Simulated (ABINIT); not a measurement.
## Electronic-structure run of C (part 2 of 2)

The same run, continued: C (4 atoms in the cell); Kohn-Sham DFT of a periodic cell, PBEsol, JTH PAW PBE v2.0, no spin polarisation (ABINIT 10.8.3); cutoff 517.02 eV, 12×12×12 k-mesh, fermi-dirac of 0.05 eV. The structure derives from a Materials Project entry.

Geometry of the input (Å; fractional positions):
```
1.2332  0.7120  8.2826
-1.2332  0.7120  8.2826
0.0000  -1.4240  8.2826
C  0.0872  0.0872  0.0872
C  0.7539  0.7539  0.7539
C  0.2461  0.2461  0.2461
C  0.9128  0.9128  0.9128
```

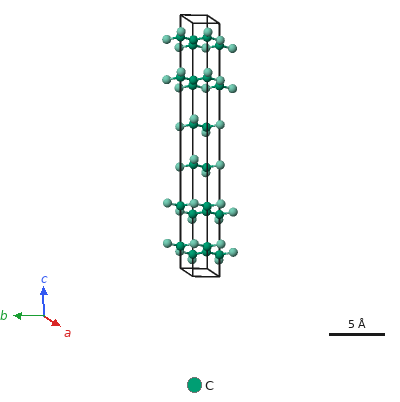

The input geometry (ball-and-stick view of the cell 3 times as large as that of the calculation, set on its symmetry axes, seen at an oblique angle; neighbours outside the cell are drawn fainter). An atom can appear more than once, as a periodic image.

## Log, continued
```
================================================================================
== DATASET  2 ==================================================================

--- !DatasetInfo
iteration_state: {dtset: 2, }
dimensions: {natom: 4, nkpt: 17, mband: 18, nsppol: 1, nspinor: 1, nspden: 1, mpw: 1191, }
cutoff_energies: {ecut:  19.0, pawecutdg:  38.0, }
electrons: {nelect:   1.60000000E+01, charge:   0.00000000E+00, occopt:   3.00000000E+00, tsmear:   1.83747000E-03, }
meta: {optdriver: 0, ionmov: 0, optcell: 0, iscf: -2, paral_kgb: 0, }
...

 mkfilename : getden/=0, take file _DEN from output of DATASET   1.

 Real(R)+Recip(G) space primitive vectors, cartesian coordinates (Bohr,Bohr^-1):
 R(1)=  2.3303878  1.3454500 15.6518741  G(1)=  0.2145566  0.1238743  0.0212967
 R(2)= -2.3303878  1.3454500 15.6518741  G(2)= -0.2145566  0.1238743  0.0212967
 R(3)=  0.0000000 -2.6909000 15.6518741  G(3)=  0.0000000 -0.2477486  0.0212967
 Unit cell volume ucvol=  2.9445122E+02 bohr^3
 Angles (23,13,12)=  1.68756378E+01  1.68756378E+01  1.68756378E+01 degrees

 Coarse grid specifications (used for wave-functions):

 getcut: wavevector=  0.0000  0.0000  0.0000  ngfft=  64  64  64
         ecut(hartree)=     19.000   => boxcut(ratio)=   2.05603

 Fine grid specifications (used for densities):

 getcut: wavevector=  0.0000  0.0000  0.0000  ngfft=  90  90  90
         ecut(hartree)=     38.000   => boxcut(ratio)=   2.04221
--------------------------------------------------------------------------------

================================================================================
 Non-SCF case, kpt    1 (  0.00000  0.00000  0.00000), residuals and eigenvalues=
  1.44E-12  5.72E-12  5.03E-12  9.84E-13  2.32E-12  3.44E-12  5.52E-12  3.06E-12
  2.60E-12  6.35E-13  3.94E-12  2.74E-12  9.39E-12  6.30E-12  4.41E-11  2.04E-06
  8.82E-07  3.08E-06
 -5.9947E-01 -5.9748E-01 -1.7460E-01 -1.5169E-01  6.9846E-03  6.9846E-03
  7.0760E-03  7.0760E-03  2.2891E-01  3.6299E-01  4.2167E-01  4.2167E-01
  4.2201E-01  4.2201E-01  5.1902E-01  5.3704E-01  5.3853E-01  5.7938E-01
 Non-SCF case, kpt    2 (  0.05000  0.00000  0.00000), residuals and eigenvalues=
  3.04E-12  8.27E-12  4.05E-12  5.83E-12  2.94E-12  3.89E-12  4.53E-12  6.87E-12
  8.22E-13  7.62E-12  5.91E-12  6.07E-12  9.10E-12  8.41E-12  1.69E-11  6.15E-07
  4.46E-07  4.97E-07
 -5.9729E-01 -5.9532E-01 -1.7195E-01 -1.4914E-01 -1.9306E-03 -1.8228E-03
  2.2630E-03  2.3563E-03  2.3179E-01  3.6539E-01  4.2281E-01  4.2295E-01
  4.3114E-01  4.3148E-01  5.2206E-01  5.2937E-01  5.3101E-01  5.8260E-01
 Non-SCF case, kpt    3 (  0.10000  0.00000  0.00000), residuals and eigenvalues=
  3.72E-12  1.22E-12  5.14E-12  5.33E-12  2.97E-12  2.49E-12  4.81E-12  2.25E-12
  7.67E-12  2.40E-12  8.51E-12  5.50E-12  7.18E-12  4.07E-12  4.84E-11  5.92E-12
  6.33E-12  2.29E-06
 -5.9076E-01 -5.8882E-01 -1.6405E-01 -1.4152E-01 -2.6793E-02 -2.6636E-02
 -1.0543E-02 -1.0443E-02  2.4044E-01  3.7251E-01  4.2403E-01  4.2430E-01
  4.5809E-01  4.5842E-01  5.0734E-01  5.0942E-01  5.3092E-01  5.9488E-01
 Non-SCF case, kpt    4 (  0.15000  0.00000  0.00000), residuals and eigenvalues=
  5.59E-12  9.02E-12  2.50E-12  1.12E-12  8.71E-13  1.10E-12  5.39E-12  2.55E-12
  2.27E-12  9.88E-13  6.73E-12  7.34E-12  4.06E-12  7.46E-12  8.38E-12  6.53E-12
  6.67E-12  1.50E-05
 -5.7991E-01 -5.7802E-01 -1.5096E-01 -1.2891E-01 -6.3311E-02 -6.3081E-02
 -2.8356E-02 -2.8247E-02  2.5485E-01  3.8414E-01  4.2254E-01  4.2307E-01
  4.7355E-01  4.7625E-01  4.9915E-01  4.9947E-01  5.4495E-01  6.1650E-01
 Non-SCF case, kpt    5 (  0.20000  0.00000  0.00000), residuals and eigenvalues=
  1.86E-12  5.15E-12  4.64E-12  3.04E-12  1.29E-12  1.00E-12  1.36E-12  2.89E-12
  4.13E-12  8.96E-12  4.21E-12  2.37E-12  7.24E-12  2.82E-12  5.28E-08  4.57E-08
  8.57E-11  3.92E-05
 -5.6478E-01 -5.6296E-01 -1.3282E-01 -1.1145E-01 -1.0706E-01 -1.0673E-01
 -4.8062E-02 -4.7947E-02  2.7499E-01  3.9848E-01  4.1788E-01  4.1841E-01
  4.3237E-01  4.3475E-01  5.5063E-01  5.5094E-01  5.6367E-01  6.4475E-01
 Non-SCF case, kpt    6 (  0.25000  0.00000  0.00000), residuals and eigenvalues=
  3.49E-12  3.12E-12  5.14E-12  9.32E-13  7.16E-12  2.19E-12  3.41E-12  1.35E-12
  4.92E-13  1.48E-12  3.05E-12  9.83E-12  6.94E-12  3.56E-12  1.51E-09  4.18E-07
  2.56E-06  1.20E-04
 -5.4544E-01 -5.4371E-01 -1.5455E-01 -1.5412E-01 -1.0985E-01 -8.9394E-02
 -6.7302E-02 -6.7183E-02  3.0079E-01  3.7776E-01  3.8690E-01  4.1067E-01
  4.1130E-01  4.2642E-01  5.8679E-01  6.0919E-01  6.0950E-01  6.7104E-01
 Non-SCF case, kpt    7 (  0.30000  0.00000  0.00000), residuals and eigenvalues=
  5.21E-12  2.64E-12  1.18E-12  8.44E-13  3.14E-12  3.32E-12  4.81E-12  3.15E-12
  1.77E-12  5.08E-12  1.58E-12  8.48E-12  8.54E-12  7.30E-12  4.08E-08  2.66E-06
  2.29E-04  6.65E-05
 -5.2199E-01 -5.2037E-01 -2.0332E-01 -2.0278E-01 -8.4499E-02 -8.4378E-02
 -8.2497E-02 -6.3194E-02  3.2698E-01  3.3100E-01  3.3798E-01  4.0352E-01
  4.0394E-01  4.5044E-01  6.1373E-01  6.7178E-01  6.7264E-01  6.8355E-01
 Non-SCF case, kpt    8 (  0.35000  0.00000  0.00000), residuals and eigenvalues=
  1.07E-12  1.79E-12  2.89E-12  7.54E-12  1.01E-12  2.14E-12  6.79E-12  2.18E-12
  1.85E-12  3.42E-12  5.09E-12  4.13E-12  3.83E-12  5.41E-12  1.38E-08  6.11E-07
  8.90E-06  8.25E-05
 -4.9462E-01 -4.9311E-01 -2.5166E-01 -2.5099E-01 -9.8646E-02 -9.8523E-02
 -5.1552E-02 -3.3723E-02  2.7498E-01  2.8654E-01  3.6862E-01  3.9691E-01
  3.9782E-01  4.7974E-01  6.4272E-01  6.6541E-01  7.0943E-01  7.3496E-01
 Non-SCF case, kpt    9 (  0.40000  0.00000  0.00000), residuals and eigenvalues=
  6.93E-12  5.27E-12  8.85E-13  3.56E-12  3.65E-12  5.60E-12  6.10E-12  3.60E-12
  1.46E-12  9.61E-12  6.64E-12  9.98E-12  2.42E-12  9.38E-12  3.56E-10  1.73E-09
  2.11E-07  4.58E-04
 -4.6363E-01 -4.6225E-01 -2.9821E-01 -2.9742E-01 -1.0911E-01 -1.0899E-01
 -1.8832E-02 -2.9060E-03  2.2609E-01  2.3991E-01  3.8960E-01  3.9174E-01
  4.1375E-01  5.1257E-01  6.2020E-01  6.6112E-01  6.9124E-01  7.5525E-01
 Non-SCF case, kpt   10 (  0.45000  0.00000  0.00000), residuals and eigenvalues=
  6.42E-12  2.72E-12  2.32E-12  2.00E-12  2.19E-12  7.53E-12  1.77E-12  7.74E-13
  8.22E-12  4.63E-12  6.84E-12  3.91E-12  8.12E-12  3.54E-12  5.50E-12  4.84E-11
  5.12E-07  2.07E-04
 -4.3008E-01 -4.2883E-01 -3.4132E-01 -3.4041E-01 -1.1553E-01 -1.1540E-01
  1.0824E-02  2.4334E-02  1.8647E-01  2.0257E-01  3.8723E-01  3.8846E-01
  4.5995E-01  5.4709E-01  5.6607E-01  6.3403E-01  7.1078E-01  7.4626E-01
 Non-SCF case, kpt   11 (  0.50000  0.00000  0.00000), residuals and eigenvalues=
  1.57E-12  7.33E-12  4.29E-12  1.65E-12  9.35E-13  1.45E-12  9.32E-13  1.94E-12
  3.74E-12  2.81E-12  9.78E-12  2.53E-12  4.51E-12  4.96E-12  9.25E-12  4.60E-12
  2.46E-05  1.74E-06
 -4.0537E-01 -4.0422E-01 -3.6923E-01 -3.6828E-01 -1.1769E-01 -1.1756E-01
  2.4681E-02  3.6545E-02  1.6941E-01  1.8674E-01  3.8619E-01  3.8734E-01
  5.0828E-01  5.1468E-01  5.7091E-01  6.1005E-01  7.2601E-01  7.4134E-01
 Non-SCF case, kpt   12 (  0.50000  0.02860 -0.02860), residuals and eigenvalues=
  3.45E-12  4.32E-12  2.39E-12  9.60E-13  1.79E-12  9.06E-12  3.39E-12  3.26E-12
  2.61E-12  1.36E-12  1.98E-12  7.92E-12  5.98E-12  2.65E-12  1.08E-11  3.59E-11
  7.04E-06  8.85E-07
 -4.0354E-01 -4.0240E-01 -3.6740E-01 -3.6645E-01 -1.2714E-01 -1.2700E-01
  2.7289E-02  3.9126E-02  1.6908E-01  1.8590E-01  3.9896E-01  4.0015E-01
  5.1012E-01  5.1705E-01  5.6486E-01  6.1071E-01  7.1914E-01  7.1990E-01
 Non-SCF case, kpt   13 (  0.50000  0.05720 -0.05720), residuals and eigenvalues=
  6.52E-12  5.24E-12  1.05E-12  2.14E-12  7.48E-13  4.39E-12  6.36E-12  7.55E-12
  7.62E-12  1.27E-12  4.87E-12  9.69E-12  2.97E-12  2.95E-12  6.87E-12  1.60E-11
  7.29E-09  3.76E-06
 -3.9807E-01 -3.9695E-01 -3.6200E-01 -3.6107E-01 -1.5267E-01 -1.5247E-01
  3.5099E-02  4.6853E-02  1.6752E-01  1.8282E-01  4.3412E-01  4.3551E-01
  5.1538E-01  5.2408E-01  5.4727E-01  6.0958E-01  6.8120E-01  7.0397E-01
 Non-SCF case, kpt   14 (  0.50000  0.08580 -0.08580), residuals and eigenvalues=
  1.62E-12  1.77E-12  7.02E-12  4.19E-12  8.11E-12  7.82E-13  4.52E-12  2.29E-12
  4.31E-12  3.82E-12  4.29E-12  4.85E-12  9.60E-12  3.74E-12  1.90E-12  4.69E-12
  3.34E-09  1.84E-06
 -3.8896E-01 -3.8787E-01 -3.5345E-01 -3.5254E-01 -1.8812E-01 -1.8786E-01
  4.8072E-02  5.9685E-02  1.6302E-01  1.7598E-01  4.8415E-01  4.8622E-01
  5.2235E-01  5.2288E-01  5.3557E-01  5.9545E-01  6.6143E-01  6.8791E-01
 Non-SCF case, kpt   15 (  0.50000  0.11440 -0.11440), residuals and eigenvalues=
  2.44E-12  1.18E-12  2.38E-12  9.12E-13  6.22E-12  6.42E-12  5.12E-12  5.06E-12
  5.77E-12  6.31E-12  2.89E-12  6.12E-12  8.52E-12  3.90E-12  2.03E-12  2.38E-12
  9.49E-09  5.03E-08
 -3.7623E-01 -3.7519E-01 -3.4301E-01 -3.4215E-01 -2.2703E-01 -2.2670E-01
  6.6136E-02  7.7547E-02  1.5304E-01  1.6328E-01  4.9672E-01  5.2784E-01
  5.4044E-01  5.4314E-01  5.5227E-01  5.7646E-01  6.6546E-01  6.7239E-01
 Non-SCF case, kpt   16 (  0.50000  0.14299 -0.14299), residuals and eigenvalues=
  3.00E-12  1.26E-12  1.25E-12  4.19E-12  7.91E-13  9.43E-13  3.17E-12  3.14E-12
  1.79E-12  2.98E-12  5.56E-12  4.06E-12  7.00E-12  9.15E-12  4.39E-10  6.40E-10
  2.63E-07  3.98E-07
 -3.5990E-01 -3.5892E-01 -3.3574E-01 -3.3497E-01 -2.6084E-01 -2.6039E-01
  8.9179E-02  1.0031E-01  1.3522E-01  1.4306E-01  4.8131E-01  5.2509E-01
  5.6474E-01  5.6633E-01  5.9360E-01  5.9985E-01  6.5672E-01  6.7704E-01
 Non-SCF case, kpt   17 (  0.50000  0.17159 -0.17159), residuals and eigenvalues=
  2.86E-12  6.05E-12  1.17E-12  8.09E-13  1.19E-12  1.30E-12  2.58E-12  1.88E-12
  8.71E-13  4.02E-12  2.38E-12  5.91E-12  8.33E-12  6.02E-12  8.44E-11  9.32E-11
  3.00E-08  1.57E-06
 -3.4752E-01 -3.4690E-01 -3.4002E-01 -3.3910E-01 -2.7162E-01 -2.7101E-01
  1.0895E-01  1.1487E-01  1.1756E-01  1.2796E-01  4.7779E-01  5.1952E-01
  5.7282E-01  5.7757E-01  6.0983E-01  6.1721E-01  6.4118E-01  6.7499E-01

--- !ResultsGS
iteration_state: {dtset: 2, }
comment   : Summary of ground state results
lattice_vectors:
- [  2.3303878,   1.3454500,  15.6518741, ]
- [ -2.3303878,   1.3454500,  15.6518741, ]
- [  0.0000000,  -2.6909000,  15.6518741, ]
lattice_lengths: [  15.88150,   15.88150,   15.88150, ]
lattice_angles: [ 16.876,  16.876,  16.876, ] # degrees, (23, 13, 12)
lattice_volume:   2.9445122E+02
convergence: {deltae:  0.000E+00, res2:  0.000E+00, residm:  9.977E-12, diffor:  0.000E+00, }
etotal    :  -2.29150006E+01
entropy   :   0.00000000E+00
fermie    :   1.17333457E-01
cartesian_stress_tensor: null
pressure_GPa: null
xred      :
- [  8.7173E-02,   8.7173E-02,   8.7173E-02,  C]
- [  7.5385E-01,   7.5385E-01,   7.5385E-01,  C]
- [  2.4615E-01,   2.4615E-01,   2.4615E-01,  C]
- [  9.1283E-01,   9.1283E-01,   9.1283E-01,  C]
cartesian_forces: null
force_length_stats: {min: null, max: null, mean: null, }
...

 Integrated electronic density in atomic spheres:
 ------------------------------------------------
 Atom  Sphere_radius  Integrated_density
    1        1.50737          2.72712827
    2        1.50737          2.72629912
    3        1.50737          2.72629912
    4        1.50737          2.72712827

================================================================================

 ----iterations are completed or convergence reached----

 Mean square residual over all n,k,spin=   41.042E-13; max=  99.771E-13
 reduced coordinates (array xred) for    4 atoms
       0.087173080000      0.087173080000      0.087173080000
       0.753850060000      0.753850060000      0.753850060000
       0.246149940000      0.246149940000      0.246149940000
       0.912826920000      0.912826920000      0.912826920000

 cartesian coordinates (angstrom) at end:
    1     -0.00000000000000    -0.00000000007326     2.16606320517038
    2     -0.00000000000000    -0.00000000063355    18.73154966167859
    3      0.00000000000000    -0.00000000020687     6.11629562691711
    4     -0.00000000000000    -0.00000000076715    22.68178208342533
 length scales= 15.881502034900 15.881502034900 15.881502034900 bohr
              =  8.404128946077  8.404128946077  8.404128946077 angstroms
 Eigenvalues (   eV  ) for nkpt=  17  k points:
 kpt#   1, nband= 18, wtk=  1.00000, kpt=  0.0000  0.0000  0.0000 (reduced coord)
 -16.31250  -16.25836   -4.75100   -4.12765    0.19006    0.19006    0.19255    0.19255
   6.22907    9.87757   11.47433   11.47433   11.48353   11.48353   14.12318   14.61355
  14.65428   15.76586
 kpt#   2, nband= 18, wtk=  1.00000, kpt=  0.0500  0.0000  0.0000 (reduced coord)
 -16.25319  -16.19936   -4.67912   -4.05833   -0.05253   -0.04960    0.06158    0.06412
   6.30742    9.94264   11.50525   11.50902   11.73204   11.74113   14.20595   14.40477
  14.44944   15.85327
 kpt#   3, nband= 18, wtk=  1.00000, kpt=  0.1000  0.0000  0.0000 (reduced coord)
 -16.07551  -16.02257   -4.46409   -3.85104   -0.72907   -0.72481   -0.28690   -0.28416
   6.54265   10.13653   11.53848   11.54582   12.46534   12.47428   13.80553   13.86199
  14.44703   16.18743
 kpt#   4, nband= 18, wtk=  1.00000, kpt=  0.1500  0.0000  0.0000 (reduced coord)
 -15.78015  -15.72868   -4.10785   -3.50784   -1.72279   -1.71652   -0.77160   -0.76864
   6.93476   10.45290   11.49798   11.51229   12.88604   12.95938   13.58253   13.59129
  14.82871   16.77571
 kpt#   5, nband= 18, wtk=  1.00000, kpt=  0.2000  0.0000  0.0000 (reduced coord)
 -15.36838  -15.31891   -3.61411   -3.03273   -2.91312   -2.90433   -1.30782   -1.30470
   7.48292   10.84316   11.37122   11.38555   11.76529   11.83028   14.98330   14.99182
  15.33820   17.54452
 kpt#   6, nband= 18, wtk=  1.00000, kpt=  0.2500  0.0000  0.0000 (reduced coord)
 -14.84210  -14.79511   -4.20544   -4.19381   -2.98930   -2.43253   -1.83138   -1.82814
   8.18486   10.27949   10.52818   11.17484   11.19207   11.60341   15.96750   16.57688
  16.58523   18.26005
 kpt#   7, nband= 18, wtk=  1.00000, kpt=  0.3000  0.0000  0.0000 (reduced coord)
 -14.20419  -14.16007   -5.53272   -5.51793   -2.29933   -2.29605   -2.24485   -1.71960
   8.89769    9.00689    9.19678   10.98021   10.99182   12.25722   16.70037   18.28000
  18.30336   18.60038
 kpt#   8, nband= 18, wtk=  1.00000, kpt=  0.3500  0.0000  0.0000 (reduced coord)
 -13.45919  -13.41828   -6.84792   -6.82977   -2.68429   -2.68094   -1.40280   -0.91765
   7.48269    7.79706   10.03059   10.80052   10.82526   13.05427   17.48939   18.10676
  19.30465   19.99922
 kpt#   9, nband= 18, wtk=  1.00000, kpt=  0.4000  0.0000  0.0000 (reduced coord)
 -12.61596  -12.57847   -8.11483   -8.09319   -2.96915   -2.96579   -0.51244   -0.07908
   6.15217    6.52840   10.60143   10.65969   11.25859   13.94763   16.87662   17.98990
  18.80949   20.55143
 kpt#  10, nband= 18, wtk=  1.00000, kpt=  0.4500  0.0000  0.0000 (reduced coord)
 -11.70306  -11.66906   -9.28788   -9.26297   -3.14368   -3.14032    0.29453    0.66217
   5.07416    5.51234   10.53694   10.57050   12.51588   14.88710   15.40354   17.25289
  19.34133   20.30665
 kpt#  11, nband= 18, wtk=  1.00000, kpt=  0.5000  0.0000  0.0000 (reduced coord)
 -11.03055  -10.99935  -10.04720  -10.02131   -3.20245   -3.19905    0.67161    0.99445
   4.60982    5.08151   10.50871   10.54004   13.83090   14.00516   15.53512   16.60035
  19.75568   20.17278
 kpt#  12, nband= 18, wtk=  1.00000, kpt=  0.5000  0.0286 -0.0286 (reduced coord)
 -10.98089  -10.94989   -9.99734   -9.97159   -3.45968   -3.45576    0.74257    1.06468
   4.60082    5.05849   10.85620   10.88875   13.88116   14.06976   15.37071   16.61831
  19.56885   19.58935
 kpt#  13, nband= 18, wtk=  1.00000, kpt=  0.5000  0.0572 -0.0572 (reduced coord)
 -10.83201  -10.80156   -9.85051   -9.82519   -4.15434   -4.14904    0.95509    1.27495
   4.55832    4.97477   11.81307   11.85076   14.02424   14.26090   14.89196   16.58763
  18.53629   19.15587
 kpt#  14, nband= 18, wtk=  1.00000, kpt=  0.5000  0.0858 -0.0858 (reduced coord)
 -10.58412  -10.55460   -9.61775   -9.59314   -5.11909   -5.11203    1.30809    1.62412
   4.43609    4.78873   13.17453   13.23083   14.21388   14.22834   14.57360   16.20308
  17.99838   18.71902
 kpt#  15, nband= 18, wtk=  1.00000, kpt=  0.5000  0.1144 -0.1144 (reduced coord)
 -10.23770  -10.20942   -9.33373   -9.31031   -6.17775   -6.16870    1.79964    2.11017
   4.16443    4.44298   13.51656   14.36329   14.70601   14.77965   15.02796   15.68637
  18.10810   18.29671
 kpt#  16, nband= 18, wtk=  1.00000, kpt=  0.5000  0.1430 -0.1430 (reduced coord)
  -9.79346   -9.76670   -9.13607   -9.11508   -7.09772   -7.08570    2.42669    2.72964
   3.67958    3.89282   13.09699   14.28840   15.36743   15.41065   16.15265   16.32278
  17.87037   18.42322
 kpt#  17, nband= 18, wtk=  1.00000, kpt=  0.5000  0.1716 -0.1716 (reduced coord)
  -9.45641   -9.43967   -9.25251   -9.22750   -7.39114   -7.37467    2.96474    3.12584
   3.19897    3.48208   13.00137   14.13698   15.58730   15.71653   16.59420   16.79525
  17.44739   18.36730

== END DATASET(S) ==============================================================
================================================================================

 -outvars: echo values of variables after computation  --------
            acell      1.5881502035E+01  1.5881502035E+01  1.5881502035E+01 Bohr
           etotal1    -2.2915000555E+01
            fcart1     2.6595394053E-20  1.0835138305E-19  9.1533103406E-05
                       5.4016937740E-20  1.1899349075E-19 -1.3419930398E-04
                      -1.3148931603E-19 -9.1888436442E-20  1.3419930398E-04
                       5.0876984242E-20 -1.3545643736E-19 -9.1533103406E-05
            rprim      1.4673598000E-01  8.4718057500E-02  9.8554117260E-01
                      -1.4673598000E-01  8.4718057500E-02  9.8554117260E-01
                       0.0000000000E+00 -1.6943611510E-01  9.8554117260E-01
           strten1     1.1409463104E-04  1.1409463258E-04  1.4354288048E-05
                       1.1306914748E-13  0.0000000000E+00  0.0000000000E+00
           xangst     -2.7545974538E-18 -7.3261394707E-11  2.1660632052E+00
                      -2.3194352894E-17 -6.3354551568E-10  1.8731549662E+01
                       2.8306542504E-17 -2.0686759245E-10  6.1162956269E+00
                      -5.8422179527E-17 -7.6715171048E-10  2.2681782083E+01
             xred      8.7173080000E-02  8.7173080000E-02  8.7173080000E-02
                       7.5385006000E-01  7.5385006000E-01  7.5385006000E-01
                       2.4614994000E-01  2.4614994000E-01  2.4614994000E-01
                       9.1282692000E-01  9.1282692000E-01  9.1282692000E-01
 Calculation completed.
```

Time and hardware: the PBEsol band structure behind this (4 atoms in its input) needed 9.8 min (wall time) on one thread of Arm Neoverse V2. Launch command: `abinit run.abi > log 2>&1`. The host was shared with other jobs.
